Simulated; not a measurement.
A series of calculations on Mo

## 1. Relaxation

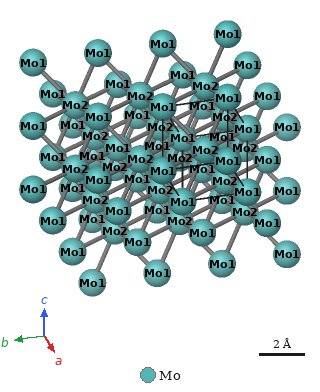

Starting structure of solid Mo (set up in I4/mmm). Style: ball-and-stick. Shown: the cell of the calculation, repeated 3 × 3 × 2 with one cell outlined, from a free direction.

Case: biaxial strain in the a-b plane of -4.0 %; c and atoms relaxed.

Method: DFT r2SCAN, scalar-relativistic, plane waves, PAW.

The input:
```yaml
crystal:
  lattice:
    - [3.0244130804, 0.0, 0.0]
    - [0.0, 3.0244130804, 0.0]
    - [0.0, 0.0, 3.2260406191]
  atoms:
    - { symbol: Mo, position: [0.0, 0.0, 0.0] }
    - { symbol: Mo, position: [0.5, 0.5, 0.5] }
basis:
  ecutwfc: 500
kpoints:
  mp_grid: { grid: [16, 16, 16] }
hamiltonian:
  xc: r2scan
scf:
  occupations: { method: gaussian, width: 0.1 }
output:
  forces: true
  stress: true
  eigenvalues: true
relax:
  adjacent_minimum: "off"
  f_tol: 0.008
  max_steps: 40
  cell: { stress_tol: 0.015, fix: [a, b, gamma] }
```

Run as
```bash
dft run input.yaml --threads 1 --pin off --max-ram 2560MiB --backend cpu --events-out ev --progress --plain --runs-dir out
```

Where does the relaxation end?

The atoms keep their places relative to the cell (all moves are under 0.005 Å). The volume changes by +0.7 %, with a = b unchanged at 3.024 Å, c 3.226 → 3.250 Å (+0.7 %). Near-neighbour distances that change, for instance: Mo1–Mo2 2.679 → 2.686 Å. The space group stays I4/mmm (No. 139). The energy falls by 2.3 meV per cell of the calculation in 2 accepted moves (4 points after the start). All forces vanish by symmetry, so only the cell relaxes. Pressure: 18.38 GPa at the start and 16.04 GPa at the end. The line search rejected the trial step at point 1 of the run, counted from 0. The SCF was repeated once at an unchanged geometry on a basis and grid sized afresh for the cell, which shifted the energy by 0.1 meV per cell of the calculation at most.

## 2. Relaxation

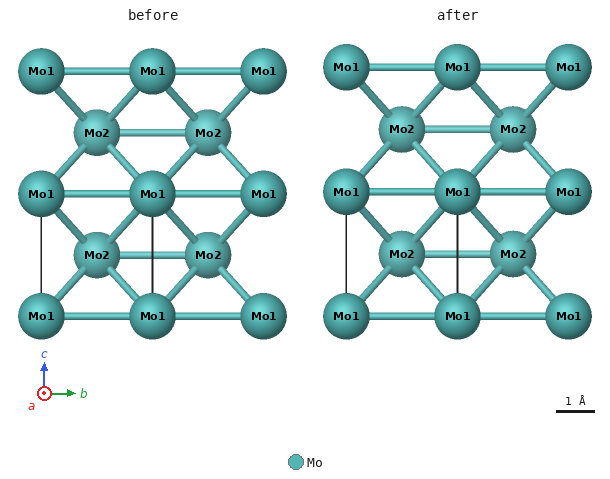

The structure of solid Mo (set up in I4/mmm) before (left) and after (right) a relaxation, at one scale.

Style: ball-and-stick. Shown: the cell of the calculation, repeated 1 × 2 × 2 with one cell outlined, along the a axis.

Case: biaxial strain in the a-b plane of -6.0 %; c and atoms relaxed.

These are results of an electronic-structure code, DFT r2SCAN, scalar-relativistic, plane waves, PAW, not measurements.

Input
```yaml
crystal:
  lattice:
    - [2.9614044746, 0.0, 0.0]
    - [0.0, 2.9614044746, 0.0]
    - [0.0, 0.0, 3.2638457826]
  atoms:
    - { symbol: Mo, position: [0.0, 0.0, 0.0] }
    - { symbol: Mo, position: [0.5, 0.5, 0.5] }
basis:
  ecutwfc: 500
kpoints:
  mp_grid: { grid: [16, 16, 16] }
hamiltonian:
  xc: r2scan
scf:
  occupations: { method: gaussian, width: 0.1 }
output:
  forces: true
  stress: true
  eigenvalues: true
relax:
  adjacent_minimum: "off"
  f_tol: 0.008
  max_steps: 40
  cell: { stress_tol: 0.015, fix: [a, b, gamma] }
```

Launched with:
```bash
dft run input.yaml --threads 1 --pin off --max-ram 2560MiB --backend cpu --events-out ev --progress --plain --runs-dir out
```

Summarise the run.

Answer. No atom moves by more than 0.005 Å relative to the cell. The volume changes by +1.7 %, with a = b unchanged at 2.961 Å, c 3.264 → 3.320 Å (+1.7 %). Some distances before and after: Mo1–Mo2 2.655 → 2.672 Å. The space group stays I4/mmm (No. 139). The energy falls by 11.9 meV per cell of the calculation in 3 accepted moves (5 points after the start). All forces vanish by symmetry, so only the cell relaxes. Pressure: 30.22 GPa at the start and 24.25 GPa at the end. The line search rejected the trial step at point 1 of the run, counted from 0. At 1 point the geometry stayed and the basis and grid were re-selected for the new cell (energy shift of 0.2 meV per cell of the calculation at most each time).

## 3. A change

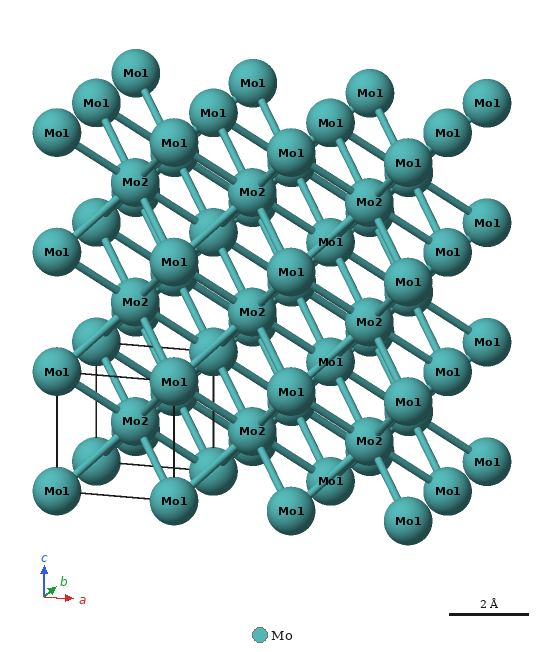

The starting point is solid Mo (set up in Im-3m). The picture is a ball-and-stick view of the cell of the calculation, repeated 3 × 2 × 3 with one cell outlined, seen slightly off an axis.

Level of theory: DFT r2SCAN, scalar-relativistic, plane waves, PAW. (plane-wave cutoff 500 eV; k-point mesh 16 × 16 × 16; occupations gaussian; smearing width 0.1 eV; no spin polarisation)

Now this is done to it. Biaxial strain in the a–b plane, −6.0 %, is applied. The c axis and the atoms are relaxed.

> What does the calculation give for the changed structure?

The energy rises by 209 meV per atom. The pressure goes from 0.0 to 24.2 GPa. The principal stresses (compression positive) are 0.0 GPa along c and 36.4 GPa across it. The drawn cell changes as follows: a = b 3.150 → 2.961 Å (−6.0 %), c 3.150 → 3.320 Å (+5.4 %); the volume changes by −6.9 %. The atoms keep their places relative to the cell (all moves are under 0.005 Å). Near-neighbour distances before and after: Mo–Mo 3.150 → 2.961 Å, Mo–Mo 2.728 → 2.672 Å. The space group (tolerance 0.01 Å) goes from Im-3m (No. 229) to I4/mmm (No. 139).

Drawn alike, the variant:

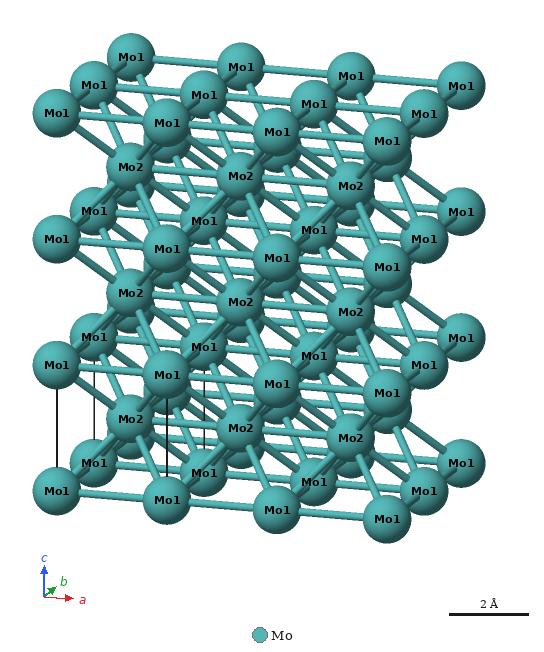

## 4. Series

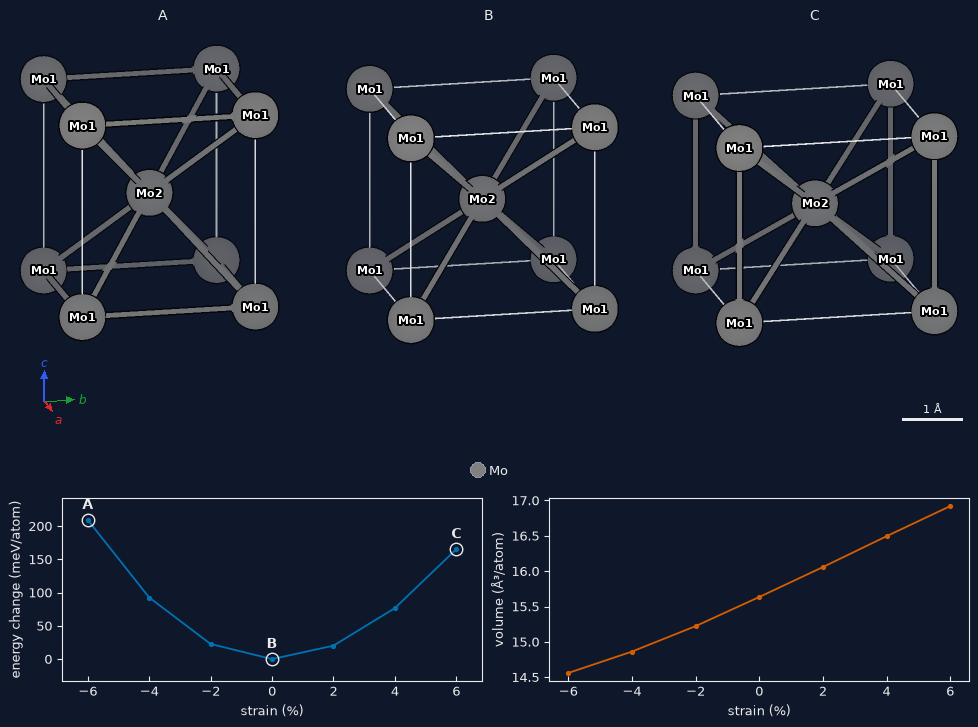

Members of a series of calculations on crystalline Mo (set up in Im-3m), marked on the first curve. A ball-and-stick model of the cell of the calculation, seen slightly off an axis.

The calculation used an electronic-structure code, DFT r2SCAN, scalar-relativistic, plane waves, PAW. (plane-wave cutoff 500 eV; k-point mesh 16 × 16 × 16; occupations gaussian; smearing width 0.1 eV; no spin polarisation)

### Which kind of strain is it, and how does the structure respond?

Biaxial strain in the a–b plane, c and atoms relaxed. A (strain −6.0 %): energy change 209 meV/atom, volume 14.56 Å³ per atom. B (strain 0.0 %): energy change 0.0 meV/atom, volume 15.63 Å³ per atom. C (strain 6.0 %): energy change 165 meV/atom, volume 16.92 Å³ per atom. The rest compares A with C. Cell: a = b 2.961 → 3.339 Å (+12.8 %), c 3.320 → 3.034 Å (−8.6 %). Volume +16.2 %. Near-neighbour distances before and after: Mo–Mo 2.961 → 3.339 Å, Mo–Mo 3.320 → 3.034 Å, Mo–Mo 2.672 → 2.807 Å.

Wall time of the runs with 2 atoms in the input, where recorded: r2SCAN single point, 22 s; r2SCAN cell relaxation (6 runs), 3.1 to 4.3 min each. They ran on one thread of Intel Xeon at 2.5 GHz (Skylake/Cascade Lake). This isn't a like-for-like benchmark. The hosts were shared, and the program was a development build.
